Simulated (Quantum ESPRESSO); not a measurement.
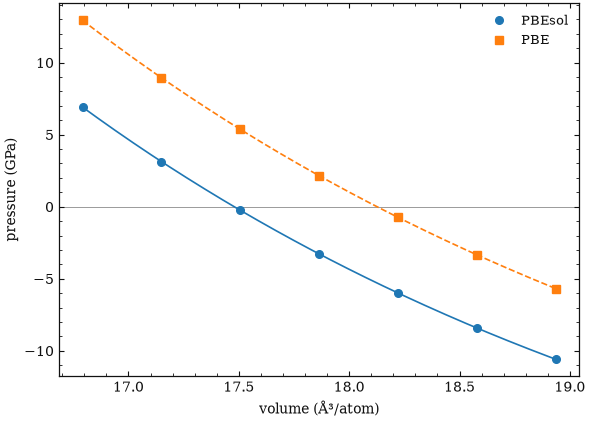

Plotted: pressure against volume, with one curve for each functional, for MoS₂ (space group P6_3/mmc).

How it was computed, with Quantum ESPRESSO 7.5: plane-wave DFT, no spin polarisation; energies at scaled volumes of the given cell, shape and fractions fixed, counted from the fit's minimum, third-order Birch-Murnaghan fit. All runs: no spin polarisation.

- k mesh: 10×10×3
- occupations: Fermi–Dirac
- smearing width: 0.05 eV

Settings that differ: PBEsol: density cutoff 4900 eV, wave cutoff 612 eV, potentials GBRV-1.5-PBEsol; PBE: density cutoff 3810 eV, wave cutoff 952 eV, potentials SG15-PBE-1.2.

### Order the curves by fitted equilibrium volume, smallest first.

PBEsol 17.495, PBE 18.132 Å³/atom.

### Order the curves by fitted bulk modulus, smallest first.

PBE 142.9, PBEsol 157.4 GPa.

### For PBEsol: read off the course of the pressure.

It falls from 6.91 GPa at volume 16.79 Å³/atom to −10.59 GPa at 18.94 Å³/atom, and changes sign near 17.48 Å³/atom.

### For PBE: read off the course of the pressure.

It falls from 12.93 GPa at volume 16.79 Å³/atom to −5.68 GPa at 18.94 Å³/atom, and changes sign near 18.13 Å³/atom.

Caveats: the atomic fractions, and in a volume scan the shape, are frozen while scaling, which makes layered, chain and framework solids too stiff.

Wall times with 6 atoms in the input: PBEsol single point (7 runs), 43 to 67 s each; PBE single point (7 runs), 53 to 86 s each; PBEsol equation of state, 5.9 min; PBE equation of state, 8 min. They ran on 2 MPI ranks of Arm Neoverse V1. Launch command: `OMP_NUM_THREADS=1 mpirun -n 2 pw.x -nk 2 -in pw.in > pw.out`. This isn't a like-for-like benchmark. The hosts were shared with other jobs, which can slow a run.
